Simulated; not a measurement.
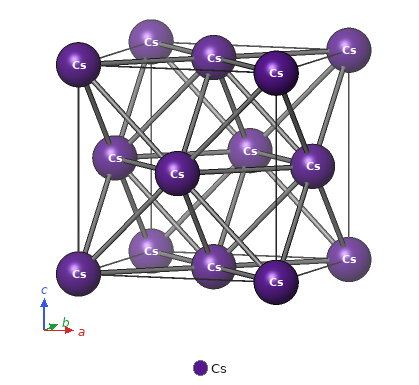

This ball-and-stick model is shown slightly off an axis. The conventional unit cell is drawn as a box.

Q: Give the number of atoms in the outlined cell.

A: 4 (caesium), counting shared atoms by their share.

Q: State the lattice type.

A: Face-centred cubic.

Q: Which space group does it belong to?

A: Fm-3m (No. 225), with Cs on 4a.

Q: Identify the structure type.

A: Face-centred cubic (Cu type).

Q: In how many dimensions do the bonds extend?

A: The bonds build a three-dimensional framework.

The structure was taken from a structure listed in the Materials Project. The cell was then strained or its atoms displaced on purpose. The program was used for an electronic-structure calculation on it.

The PBEsol single point behind this needed 7.9 s of wall time on one thread (processor not recorded). The program was a development build.
